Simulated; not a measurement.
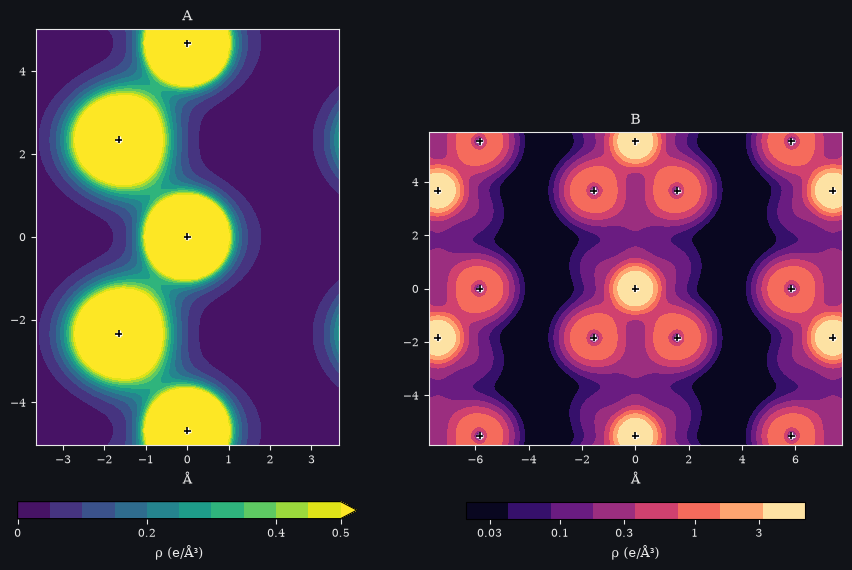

The valence pseudo-density of 2 systems, each on a plane through atoms (crosses mark nuclei in the plane).

Computed with an electronic-structure code, DFT PBE, scalar-relativistic, plane waves, PAW.

System 1: MoS2, the (110) plane of the conventional cell. Space group P6₃/mmc; a cell that goes back to a database of computed crystals (as listed there, or changed since), not necessarily the ambient phase; computed without spin polarisation.

System 2: CdTe, the (110) plane of the conventional cell. Space group F-43m; a cell that goes back to a database of computed crystals (as listed there, or changed since), not necessarily the ambient phase.

```
CELL_PARAMETERS angstrom
6.61926 0.00000 0.00000
0.00000 0.00000 -6.61926
0.00000 6.61926 0.00000
ATOMIC_POSITIONS crystal
Cd 0.50000 0.50000 0.00000
Cd 0.00000 0.50000 0.50000
Cd 0.00000 0.00000 0.00000
Cd 0.50000 0.00000 0.50000
Te 0.75000 0.75000 0.25000
Te 0.25000 0.75000 0.75000
Te 0.25000 0.25000 0.25000
Te 0.75000 0.25000 0.75000
```

> Match each panel to its system.

Panel A is system 2, CdTe: the plane holds Cd and Te. Cd–Te (2.87 Å): the density is about 0.32 e/Å³ at the midpoint. Panel B is system 1, MoS2: the plane holds Mo and S. Mo–S (2.41 Å): ρ is about 0.6 e/Å³ halfway.

Of two timed runs behind this (PBE cell relaxation; inputs of 2 to 6 atoms), the shorter needed 6.6 s of wall time and the longer 9.5 s, on 4 threads of Intel Xeon at 2.7 GHz. Launch command: `dft run input.yaml --threads 4 --pin off --max-ram 8192MiB --backend cpu --events-out ev --progress --plain --runs-dir out`. The hosts were shared, so the times are rough. The program was a development build.
